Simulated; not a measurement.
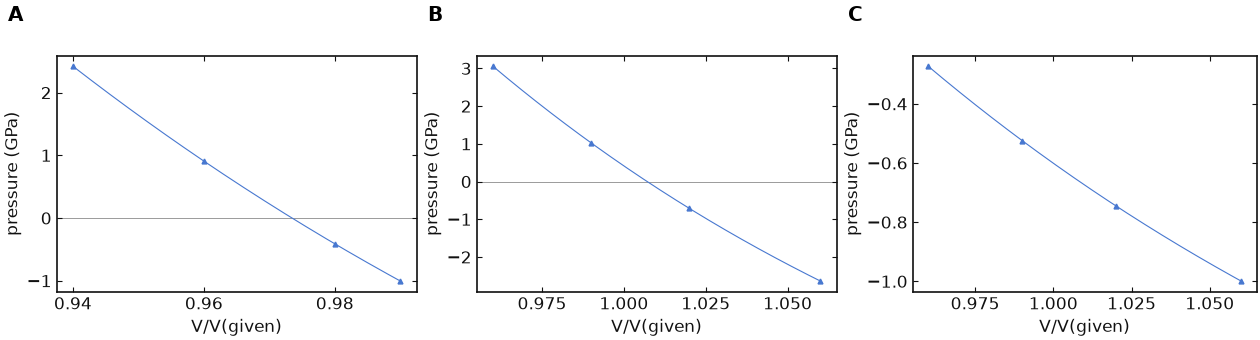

Each panel shows the pressure against V/V(given) for one of these solids: Ba, Im-3m (No. 229), 62.5 Å³/atom; Cd, P6_3/mmc (No. 194), 21.6 Å³/atom; Sb, R-3m (No. 166), 30.0 Å³/atom.

Computed with an electronic-structure code: periodic Kohn-Sham DFT of a crystal at fixed atoms, scaled to the stated factor times the given cell; pressure positive in compression, energy less spherical unpolarised free atoms. Level: PBEsol.

### Which panel belongs to which solid?

A is Cd (pressure from −1.004 GPa to 2.420 GPa); B is Sb (pressure from −2.637 GPa to 3.057 GPa); C is Ba (pressure from −0.999 GPa to −0.273 GPa).

For Ba, limits of the calculation: no spin-orbit coupling on heavy atoms; the volumes run don't bracket the minimum of the energy, so any equilibrium value is extrapolated.

For Cd, limits of the calculation: PAW files made with PBE; field gradient without spin-orbit coupling on heavy atoms; no gap: field gradients move with the k mesh; the atomic fractions, and in a volume scan the shape, are frozen while scaling, which makes layered, chain and framework solids too stiff.

For Sb, limits of the calculation: PAW files made with PBE; field gradient without spin-orbit coupling on heavy atoms; no spin-orbit coupling on heavy atoms; small gap, it may come from the mesh; the atomic fractions, and in a volume scan the shape, are frozen while scaling, which makes layered, chain and framework solids too stiff.

Time and hardware: 12 timed runs behind this took 3 to 6 s of wall time each (median 4.4 s), on one thread of Arm Neoverse V2 or Intel Xeon Platinum 8488C (Sapphire Rapids). Launch command: `dft run input.yaml --threads 1 --pin off --max-ram 3072MiB --backend cpu --events-out ev --progress --plain --runs-dir out`. The hosts were shared, so the times are rough. The program was a development build.
